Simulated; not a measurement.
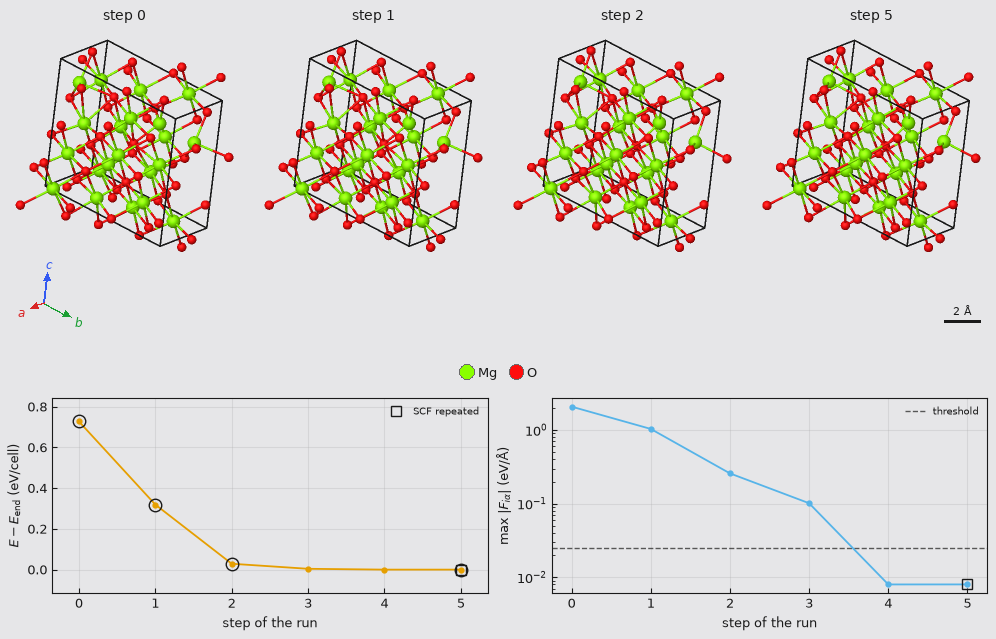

Frames of a relaxation of a defect cell of composition Mg17O16 (cell charge +1), marked on the history of the run. The picture is a ball-and-stick view of the cell of the calculation (origin shifted), seen slightly off an axis.

Case: Mg interstitial, charge +1, atoms relaxed at the host's cell.

The calculation used DFT PBE, scalar-relativistic, plane waves, PAW. Settings: plane-wave cutoff 420 eV; k-point mesh 2 × 2 × 2; occupations gaussian; smearing width 0.01 eV; mesh shifted by (0.5, 0.5, 0.5); collinear spin; atoms relaxed in a fixed cell; force threshold 0.025 eV/Å; at most 45 steps.

What happens along the run?

Answer. The energy falls by 0.728 eV per cell of the calculation in 4 accepted moves (5 points after the start). Largest force component: 2.1 eV/Å at the start, 0.008 eV/Å at the end. 1 step only repeated the SCF at the same geometry. The largest move is that of an O atom, 0.29 Å along +b. By element the largest moves are O 0.29 Å, Mg 0.17 Å. The cell doesn't change. Near-neighbour distances that change, for instance: Mg–O 2.067 → 2.361 Å, Mg–O 2.555 → 2.365 Å, Mg–O 2.340 → 2.168 Å, Mg–O 2.530 → 2.365 Å. Among the angles between lasting bonds that change: O–Mg–O 140.5° → 119.3°, Mg–O–Mg 94.1° → 112.4°, Mg–O–Mg 159.9° → 173.4°. Cost: 100 s on 4 threads of Intel(R) Xeon(R) Platinum 8488C (Sapphire Rapids) (shared host), peak memory 1.4 GiB. From step 0 to 1: an O atom moves most (0.08 Å), energy −0.408 eV per cell of the calculation. From step 1 to 2: an O atom moves most (0.20 Å), energy −0.291 eV per cell of the calculation. From step 2 to 5: an O atom moves most (0.05 Å), energy −28.9 meV per cell of the calculation.

```tsv
step	E − E(0), meV/atom	largest force component, eV/Å	note
0	0.00	2.0791	
1	-12.37	1.0356	
2	-21.17	0.2580	
3	-21.92	0.1015	
4	-22.05	0.0080	
5	-22.05	0.0080	same geometry, SCF repeated
```

Limits of the set-up: the periodic images lie only 7.4 Å apart, so the values are limited by the cell's size; the cell is charged, on a uniform background, and energies carry no finite-size correction.
